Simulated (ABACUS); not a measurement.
**A series of single points on AgI**

System: AgI (2 atoms in the cell).
Method: Kohn-Sham DFT of a periodic cell, PBEsol, PseudoDojo NC SR 0.4.1 PBEsol standard, no spin polarisation (ABACUS 3.10.1).

The 7 runs differ only in the geometry, by an even scaling of the cell at fixed fractional positions. The structure derives from a Materials Project entry.

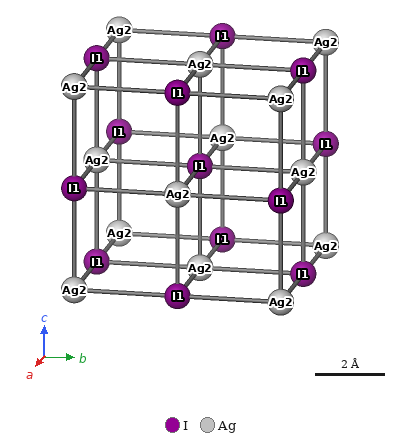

Figure 1. The structure of run 4 (ball-and-stick view of the cell 4 times as large as that of the calculation, set on its symmetry axes, seen slightly off an axis; atoms are numbered from 1 in the order of the input). An atom can appear more than once, as a periodic image.

## Input file of run 4
```
INPUT_PARAMETERS
suffix              AgI
calculation         scf
basis_type          pw
pseudo_dir          ./
symmetry            1
dft_functional      pbesol
ecutwfc             82
pseudo_rcut         7
nspin               1
nbands              17
ks_solver           dav
smearing_method     fd
smearing_sigma      0.00367493
scf_thr             1e-08
scf_nmax            100
mixing_type         broyden
mixing_beta         0.7
cal_force           1
cal_stress          1
kpar                4
```

## File STRU of run 4
```
ATOMIC_SPECIES
I 126.9045 I.upf
Ag 107.8682 Ag.upf

LATTICE_CONSTANT
1.8897261246

LATTICE_VECTORS
0.0000000000 3.0845000000 3.0845000000
3.0845000000 0.0000000000 3.0845000000
3.0845000000 3.0845000000 0.0000000000

ATOMIC_POSITIONS
Direct

I
0.0
1
0.5000000000 0.5000000000 0.5000000000 1 1 1

Ag
0.0
1
0.0000000000 0.0000000000 0.0000000000 1 1 1
```

## File KPT of run 4
```
K_POINTS
0
Gamma
8 8 8 0 0 0
```

Command:
```bash
OMP_NUM_THREADS=1 mpirun -np 4 abacus > log
```

Run 6 differs from it as follows:
```diff
-0.0000000000 3.0845000000 3.0845000000
-3.0845000000 0.0000000000 3.0845000000
-3.0845000000 3.0845000000 0.0000000000
+0.0000000000 3.1250901811 3.1250901811
+3.1250901811 0.0000000000 3.1250901811
+3.1250901811 3.1250901811 0.0000000000
```

## Results, with one run withheld

| run | volume per atom (Å³) | free energy per atom, from the lowest run given (meV) | pressure (GPa) | gap on the mesh (eV) |
| --- | --- | --- | --- | --- |
| 1 | 27.586 | 0.00 | −1.13 | 0.46 |
| 2 | 28.173 | 5.45 | −1.93 | 0.52 |
| 3 | 28.759 | 13.65 | −2.63 | 0.58 |
| 4 | 29.346 | 24.23 | −3.24 | 0.63 |
| 5 | 29.933 | 36.87 | −3.77 | 0.68 |
| 6 | 30.520 | ? | ? | ? |
| 7 | 31.107 | 67.26 | −4.62 | 0.78 |

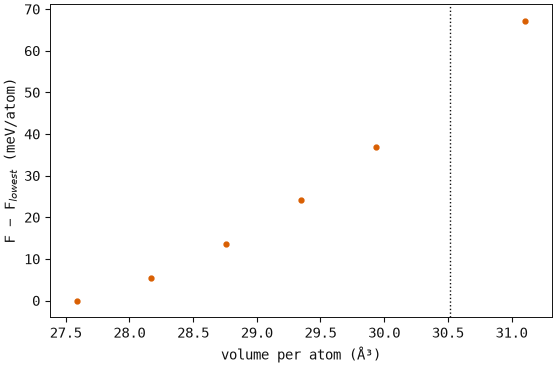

Figure 2. Free energy per atom of the runs given; the dotted line marks run 6.

What should run 6 give?

A cubic polynomial in V^(−2/3) (the Birch–Murnaghan form), fitted to the 6 runs given, misses them by at most 0.01 meV per atom. With x = V^(−2/3) − 0.10567 Å⁻², it reads F = 19.746 − 7616.8 x + 6.3063e+05 x² + 4.5559e+06 x³ (meV per atom). At run 6 it gives 51.30 meV per atom, and the run itself gives 51.29. The slope of the fit gives a pressure −dF/dV of −4.16 GPa there, and the run prints −4.23 GPa. The two needn't agree exactly: the fit is approximate, and the printed stress carries an error of its own. The fit has no minimum inside this range. The gap on the mesh goes, without turning, from 0.46 eV in run 1 to 0.78 eV in run 7; run 6 has 0.73 eV. These are gaps of this functional on this mesh, which can miss the band edges; they aren't the measured gap.

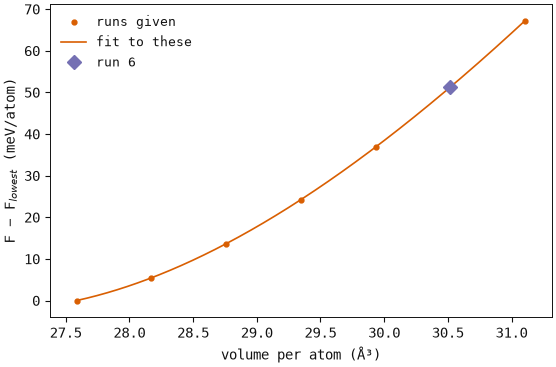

Figure 3. The fit and the withheld run.

## Some lines of the output (run 6)
```
[...]
                          Volume (Bohr^3) = 411.921
                             Volume (A^3) = 61.0404
 E_Fermi        0.5391065651         7.3349211149
 E_Fermi        0.5179224222         7.0466960638
 E_Fermi        0.5247380232         7.1394270728
 E_Fermi        0.5236387472         7.1244706555
 E_Fermi        0.5235790355         7.1236582367
 E_KS(sigma->0) -335.7109135263      -4567.5813047423
 E_Fermi        0.5236307542         7.1243619047
 final etot is -4567.5813143 eV
 EFERMI = 7.1243619047 eV
 TOTAL-PRESSURE: -42.257546 KBAR
 !FINAL_ETOT_IS -4567.5813143333252810 eV
```

Timing: 7 timed runs behind this (PBEsol equation of state; inputs of 2 atoms) took 9.3 to 9.8 s of wall time each (median 9.7 s), on 4 MPI ranks of AMD EPYC 7R43 (Zen 3). The hosts were shared, so the times are rough.
